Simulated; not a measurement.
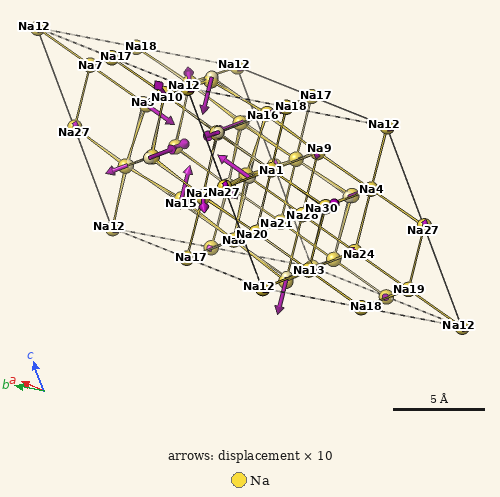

This is a relaxation of a defect cell of composition Na. The starting structure is drawn faded, the final one solid; purple arrows show the displacements, 10 times their true length.

The picture is a ball-and-stick view of the cell of the calculation (origin shifted), seen from a free direction.

Case: Na vacancy (site a), charge +0, atoms relaxed at the host's cell.

Level of theory: DFT PBEsol, scalar-relativistic, plane waves, PAW.

The input:
```yaml
crystal:
  lattice:
    - [-8.3395385266, 8.3395385266, 0.0]
    - [-8.3395385266, 0.0, 8.3395385266]
    - [0.0, 8.3395385266, 8.3395385266]
  atoms:
    - { symbol: Na, position: [0.5, 0.0, 0.0] }
    - { symbol: Na, position: [0.0, 0.5, 0.0] }
    - { symbol: Na, position: [0.125, 0.125, 0.125] }
    - { symbol: Na, position: [0.5, 0.5, 0.0] }
    - { symbol: Na, position: [0.625, 0.125, 0.125] }
    - { symbol: Na, position: [0.125, 0.625, 0.125] }
    - { symbol: Na, position: [0.25, 0.25, 0.25] }
    - { symbol: Na, position: [1.0, 0.0, 0.5] }
    - { symbol: Na, position: [0.625, 0.625, 0.125] }
    - { symbol: Na, position: [0.75, 0.25, 0.25] }
    - { symbol: Na, position: [0.25, 0.75, 0.25] }
    - { symbol: Na, position: [0.375, 0.375, 0.375] }
    - { symbol: Na, position: [0.5, 0.0, 0.5] }
    - { symbol: Na, position: [0.0, 0.5, 0.5] }
    - { symbol: Na, position: [0.125, 0.125, 0.625] }
    - { symbol: Na, position: [0.75, 0.75, 0.25] }
    - { symbol: Na, position: [0.875, 0.375, 0.375] }
    - { symbol: Na, position: [0.375, 0.875, 0.375] }
    - { symbol: Na, position: [0.5, 0.5, 0.5] }
    - { symbol: Na, position: [0.625, 0.125, 0.625] }
    - { symbol: Na, position: [0.125, 0.625, 0.625] }
    - { symbol: Na, position: [0.25, 0.25, 0.75] }
    - { symbol: Na, position: [0.875, 0.875, 0.375] }
    - { symbol: Na, position: [0.625, 0.625, 0.625] }
    - { symbol: Na, position: [0.75, 0.25, 0.75] }
    - { symbol: Na, position: [0.25, 0.75, 0.75] }
    - { symbol: Na, position: [0.375, 0.375, 0.875] }
    - { symbol: Na, position: [0.75, 0.75, 0.75] }
    - { symbol: Na, position: [0.875, 0.375, 0.875] }
    - { symbol: Na, position: [0.375, 0.875, 0.875] }
    - { symbol: Na, position: [0.875, 0.875, 0.875] }
basis:
  ecutwfc: 420
  xc_grid: 2
kpoints:
  mp_grid: { grid: [3, 3, 3], shift: [0.0, 0.0, 0.0] }
hamiltonian:
  xc: pbesol
scf:
  occupations: { method: gaussian, width: 0.1 }
output:
  forces: true
  stress: false
  eigenvalues: true
relax:
  adjacent_minimum: "off"
  f_tol: 0.025
  max_steps: 45
```

Launched with:
```bash
dft run input.yaml --threads 4 --pin off --max-ram 8192MiB --backend cpu --events-out ev --progress --plain --runs-dir out
```

Q: What happened in the run?

A: The largest moves, 0.22 Å, are those of 8 atoms (Na3, Na5, Na6, Na15 and others). Na31 goes along [1 1 1]. The cell doesn't change. Some distances before and after: Na23–Na28 3.611 → 3.830 Å, Na13–Na15 3.611 → 3.690 Å, Na10–Na12 3.611 → 3.550 Å, Na12–Na19 3.611 → 3.656 Å. After 3 accepted moves (4 points after the start) the energy has fallen by 82.7 meV per cell of the calculation. Largest force component: 0.045 eV/Å at the start, 0.0032 eV/Å at the end. The line search rejected the trial step at point 3 of the run, counted from 0.

The PBEsol relaxation behind this (31 atoms in its input) took 1.7 min of wall time on 4 threads of Intel Xeon at 2.7 GHz, with a peak memory of 3.4 GiB. The machine was shared, so the time is rough. The program was a development build.
